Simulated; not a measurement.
# WN2 (P-6m2): equation of state with a fit

Where is the equilibrium volume of WN2 (P-6m2), and how stiff is it? Wanted for WN2 (P-6m2): an equation of state with a fit.

All numbers are computed with the Python package of the program. Level of theory: DFT PBEsol, plane waves, PAW.

## Step 1: Starting point

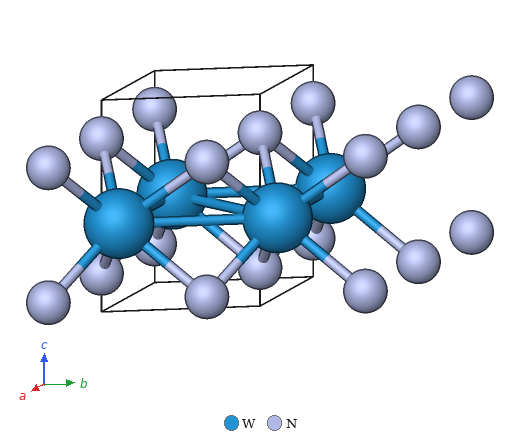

The starting structure, viewed slightly off an axis; tungsten blue, nitrogen light blue. 2×2×1 cells are drawn. Atoms on cell faces are repeated.

No structure file is read: the coordinates are typed or built in the script.

## Step 2: The code

eos_wn2.py reads:

```python
'''Equation of state of WN2.'''

import dft as az
import numpy as np
from scipy.optimize import curve_fit

vectors0 = np.array([
    [2.91641172, 0.0, 0.0],
    [-1.45820586, 2.52568664, 0.0],
    [0.0, 0.0, 3.90110873],
])
sites = [
    ('W', (2 / 3, 1 / 3, 0.5)),
    ('N', (0.0, 0.0, 0.81824904)),
    ('N', (0.0, 0.0, 0.18175096)),
]


def on_lattice(cell):
    crystal = az.Crystal(lattice=az.Lattice.of(cell))
    for symbol, position in sites:
        crystal = crystal.atom(symbol, position)
    return crystal

def vinet(v, e0, v0, b0, b1):
    eta = (v / v0) ** (1 / 3)
    return e0 + 2 * b0 * v0 / (b1 - 1) ** 2 * (2 - (5 + 3 * b1 * (eta - 1) - 3 * eta) * np.exp(-1.5 * (b1 - 1) * (eta - 1)))


def main() -> None:
    # uniform scaling of the cell
    volumes, energies, pressures = [], [], []
    for scale in np.linspace(0.88, 1.12, 7):
        cell = vectors0 * scale ** (1 / 3)
        base = (
            on_lattice(cell).calculation()
            .occupations('gaussian', width=10 * az.meV)
            .functional('pbesol')
            .basis(420)
            .kpoints(12, 12, 6)
            .stress()
        )
        rep = base.run().report
        volumes.append(abs(np.linalg.det(cell)) / len(sites))
        energies.append(rep['free_energy_ev'] / len(sites))
        pressures.append(np.trace(rep['stress_gpa']) / 3)
        print(f'V = {volumes[-1]:8.4f} A^3/atom  F = {energies[-1]:.5f} eV/atom  P = {pressures[-1]:8.3f} GPa')

    guess = (min(energies), volumes[int(np.argmin(energies))], 0.5, 4.5)
    (e0, v0, b0, b1), _ = curve_fit(vinet, np.array(volumes), np.array(energies), p0=guess, maxfev=20000)
    print(f'Vinet fit: V0 = {v0:.4f} A^3/atom, B0 = {160.21766 * b0:.1f} GPa, B1 = {b1:.2f}')
    print('largest residual', round(1000 * float(np.abs(vinet(np.array(volumes), e0, v0, b0, b1) - energies).max()), 3), 'meV/atom')


if __name__ == '__main__':
    main()
```

## Step 3: The calls as engine input

The engine receives this input (first run):

```yaml
crystal:
  lattice:
    - [2.794750605315726, 0.0, 0.0]
    - [-1.397375302657863, 2.4203250239228367, 0.0]
    - [0.0, 0.0, 3.7383699666965957]
  atoms:
    - { symbol: W, position: [0.6666666666666666, 0.3333333333333333, 0.5] }
    - { symbol: "N", position: [0.0, 0.0, 0.81824904] }
    - { symbol: "N", position: [0.0, 0.0, 0.18175096] }
basis:
  ecutwfc: 420.0
kpoints:
  mp_grid:
    grid: [12, 12, 6]
hamiltonian:
  xc: pbesol
scf:
  occupations:
    method: gaussian
    width: 0.01
output:
  stress: true
```

## Step 4: The run

On the command line:

```
> python eos_wn2.py
```

Standard output:

```text
V =   8.4290 A^3/atom  F = -3671.49115 eV/atom  P =   55.532 GPa
V =   8.8122 A^3/atom  F = -3671.59282 eV/atom  P =   30.397 GPa
V =   9.1953 A^3/atom  F = -3671.64048 eV/atom  P =   10.187 GPa
V =   9.5784 A^3/atom  F = -3671.64472 eV/atom  P =   -6.060 GPa
V =   9.9616 A^3/atom  F = -3671.61403 eV/atom  P =  -19.112 GPa
V =  10.3447 A^3/atom  F = -3671.55538 eV/atom  P =  -29.566 GPa
V =  10.7279 A^3/atom  F = -3671.47431 eV/atom  P =  -37.908 GPa
Vinet fit: V0 = 9.4256 A^3/atom, B0 = 390.5 GPa, B1 = 4.38
largest residual 0.014 meV/atom
```

Run time: 21 s. Hardware: 1 thread of Arm Neoverse V2, shared host; peak memory 0.39 GiB.

## Step 5: What changed from run to run

The engine's inputs for some of the other runs:

Run 2, against run 1:

```diff
@@ -3,3 +3,3 @@
-    - [2.794750605315726, 0.0, 0.0]
-    - [-1.397375302657863, 2.4203250239228367, 0.0]
-    - [0.0, 0.0, 3.7383699666965957]
+    - [2.836469451525715, 0.0, 0.0]
+    - [-1.4182347257628576, 2.456454604594246, 0.0]
+    - [0.0, 0.0, 3.7941747606628318]
```

Run 4, against run 1:

```diff
@@ -3,3 +3,3 @@
-    - [2.794750605315726, 0.0, 0.0]
-    - [-1.397375302657863, 2.4203250239228367, 0.0]
-    - [0.0, 0.0, 3.7383699666965957]
+    - [2.91641172, 0.0, 0.0]
+    - [-1.45820586, 2.52568664, 0.0]
+    - [0.0, 0.0, 3.90110873]
```

Run 7, against run 1:

```diff
@@ -3,3 +3,3 @@
-    - [2.794750605315726, 0.0, 0.0]
-    - [-1.397375302657863, 2.4203250239228367, 0.0]
-    - [0.0, 0.0, 3.7383699666965957]
+    - [3.028690130933887, 0.0, 0.0]
+    - [-1.5143450654669435, 2.6229225962648264, 0.0]
+    - [0.0, 0.0, 4.0512968142409695]
```

## Step 6: Run by run

From the records of these 7 runs:

```
run  volume (Å³/atom)  energy from run 4 (meV/atom)  pressure (GPa)  SCF cycles  CPU time (s)
  1             8.429                        153.56           55.53           6           2.7
  2             8.812                         51.89           30.40           6           2.5
  3             9.195                          4.23           10.19           6           2.4
  4             9.578                          0.00           -6.06           6           2.2
  5             9.962                         30.69          -19.11           6           2.2
  6            10.345                         89.34          -29.57           6           3.8
  7            10.728                        170.40          -37.91           6           3.6
```

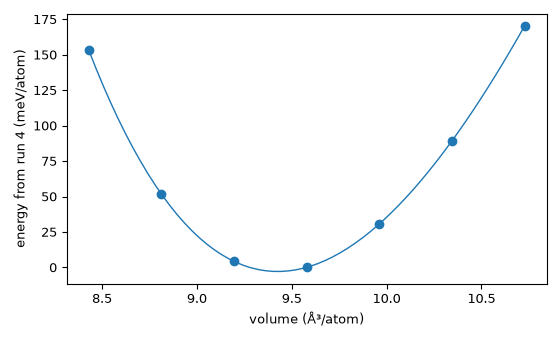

Energy against volume; the line is a third-order Birch-Murnaghan fit.

## Step 7: Results

| quantity | value |
| --- | --- |
| runs compared | 7 |
| range of energy | 170.40 meV/atom |
| lowest point, volume (Å³/atom) | 9.578 |
| equilibrium volume (fit) | 9.43 Å³/atom |
| bulk modulus (fit) | 389 GPa |

A third-order Birch-Murnaghan fit through the 7 points has its minimum at 9.43 Å³ an atom, 1.6 % below the typed cell, with a bulk modulus of 389 GPa. From that minimum the energy rises by 156.4 meV an atom on the compressed side and 173.3 meV on the expanded side. What to keep in mind:
- Spin is left out of this run.
- Shape and fractional positions are held along the curve, so the bulk modulus is an upper value where they are free to relax.
- Pressure is positive in compression.
- Spin-orbit coupling, which matters for elements this heavy, is left out.
- At these settings the cell as given stands under about -6 GPa, so it isn't at this functional's equilibrium volume.
- The structure comes from a database of computed cells and needn't be a stable or known phase.
